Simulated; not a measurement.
# YZn17O18 (cell with a defect): what the fields show

```yaml
crystal:
  lattice:
    - [0.00000, 5.68007, 5.29318]
    - [-4.91908, -2.84003, 5.29318]
    - [4.91908, -2.84003, 5.29318]
  atoms:
    - { symbol: Y, position: [0.27126, 0.60459, 0.60459] }
    - { symbol: Zn, position: [0.61823, 0.61210, 0.27147] }
    - { symbol: Zn, position: [0.27877, 0.27147, 0.95156] }
    - { symbol: Zn, position: [0.27877, 0.95156, 0.27147] }
    - { symbol: Zn, position: [0.61823, 0.27147, 0.61210] }
    - { symbol: Zn, position: [0.93814, 0.61210, 0.95156] }
    - { symbol: Zn, position: [0.94880, 0.28213, 0.28213] }
    - { symbol: Zn, position: [0.61367, 0.94700, 0.94700] }
    - { symbol: Zn, position: [0.93814, 0.95156, 0.61210] }
    - { symbol: Zn, position: [0.22135, 0.55468, 0.20890] }
    - { symbol: Zn, position: [0.55937, 0.55468, 0.89270] }
    - { symbol: Zn, position: [0.22135, 0.20890, 0.55468] }
    - { symbol: Zn, position: [0.22135, 0.89270, 0.89270] }
    - { symbol: Zn, position: [0.55932, 0.22361, 0.22361] }
    - { symbol: Zn, position: [0.87556, 0.55468, 0.55468] }
    - { symbol: Zn, position: [0.89028, 0.22361, 0.89266] }
    - { symbol: Zn, position: [0.55937, 0.89270, 0.55468] }
    - { symbol: Zn, position: [0.89028, 0.89266, 0.22361] }
    - { symbol: O, position: [0.40685, 0.74018, 0.74018] }
    - { symbol: O, position: [0.73545, 0.74030, 0.40194] }
    - { symbol: O, position: [0.40696, 0.40194, 0.06879] }
    - { symbol: O, position: [0.40696, 0.06879, 0.40194] }
    - { symbol: O, position: [0.73545, 0.40194, 0.74030] }
    - { symbol: O, position: [0.06861, 0.74030, 0.06879] }
    - { symbol: O, position: [0.07879, 0.41213, 0.41213] }
    - { symbol: O, position: [0.73905, 0.07238, 0.07238] }
    - { symbol: O, position: [0.06861, 0.06879, 0.74030] }
    - { symbol: O, position: [0.35372, 0.68705, 0.32682] }
    - { symbol: O, position: [0.68034, 0.68483, 0.01368] }
    - { symbol: O, position: [0.35372, 0.32682, 0.68705] }
    - { symbol: O, position: [0.35150, 0.01368, 0.01368] }
    - { symbol: O, position: [0.68463, 0.35092, 0.35092] }
    - { symbol: O, position: [0.99349, 0.68705, 0.68705] }
    - { symbol: O, position: [0.01758, 0.35092, 0.01797] }
    - { symbol: O, position: [0.68034, 0.01368, 0.68483] }
    - { symbol: O, position: [0.01758, 0.01797, 0.35092] }
```

Spin-polarised.

The calculation used an electronic-structure code, DFT PBE, scalar-relativistic, plane waves, PAW.

Core electrons are frozen (PAW), and the valence fields are smoothed inside the atomic spheres.

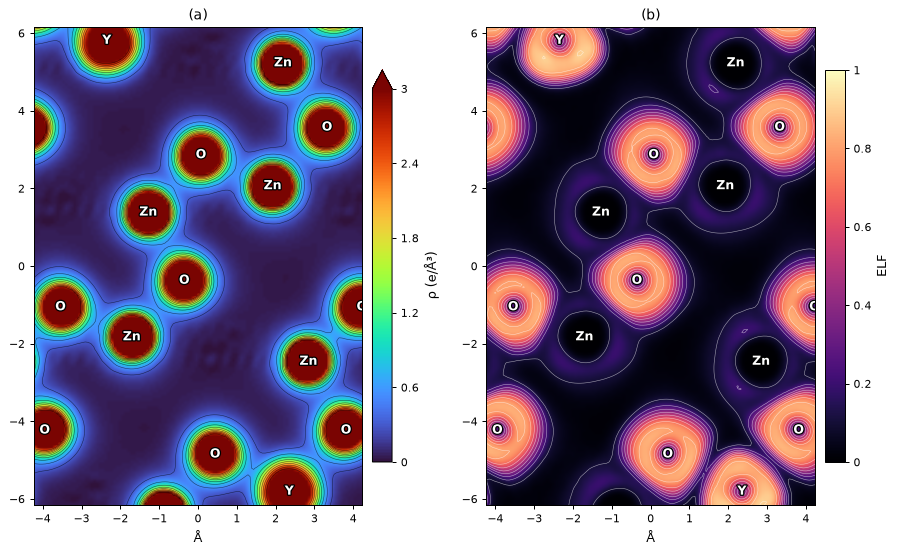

Figure 1. (a) valence charge density (pseudo); (b) electron localisation function on the (011̄) plane of the calculation cell.

What do the fields say about this system?

- The plane passes through Y, Zn and O nuclei.
- Zn–O (1.99 Å): ρ at the midpoint is about 0.58 e/Å³; the ELF peaks at about 0.85 in the valence shell of O, 0.6 Å from its nucleus, and is about 0.25 at the midpoint: no shared electron pair shows on this line.
- Y–O (2.15 Å): ρ at the midpoint is about 0.59 e/Å³; the ELF peaks at about 0.85 in the valence shell of O, 0.6 Å from its nucleus, and drops to about 0.20 between the two atoms (no shared electron pair shows on this line).
- Zn–O (2.01 Å): ρ is about 0.56 e/Å³ halfway; the ELF peaks at about 0.85 in the valence shell of O, 0.6 Å from its nucleus, and is about 0.25 at the midpoint; no localised pair shows between them.
- Zn–O (2.06 Å): ρ is about 0.49 e/Å³ halfway; the ELF peaks at about 0.85 in the valence shell of O, 0.6 Å from its nucleus, and is about 0.20 at the midpoint (no localised pair shows between them).
- The density dies away to nearly zero in the voids.
- The features right at Y lie inside the PAW spheres, where the map follows smoothed inner orbitals and isn't to be read closely.

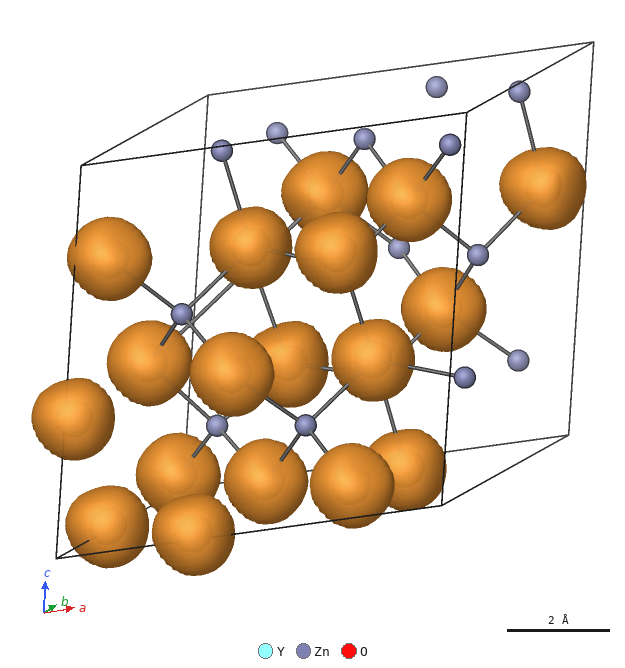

Figure 2. Isosurface of the ELF at 0.7 (orange), seen slightly off an axis. Core shells and regions of very low density are left out. Sticks mark near contacts.

What do the ELF domains correspond to?

At this value the surface marks out 18 regions wrapped around O (the valence shell of each), counted in one cell of 36 atoms. Regions shared between cells count once. Profiles from the grid: Zn–O (1.96 Å): the ELF peaks at about 0.85 in the valence shell of O, 0.6 Å from its nucleus, and is about 0.25 at the midpoint (no localised pair shows between them). Y–O (2.13 Å): the ELF peaks at about 0.85 in the valence shell of O, 0.6 Å from its nucleus, and drops to about 0.20 between the two atoms: no shared electron pair shows on this line.

Does the calculation make it a metal, or give it a gap?

It has no gap at the Fermi level at this level of theory.

Time and hardware: the PBE relaxation behind this (36 atoms in its input) took 75 s of wall time on 8 threads of Arm Neoverse V1, with a peak memory of 2 GiB. The command was `dft run input.yaml --threads 8 --pin off --max-ram 16384MiB --backend cpu --events-out ev --progress --plain --runs-dir out`. The host was shared with other jobs. The program was a development build.
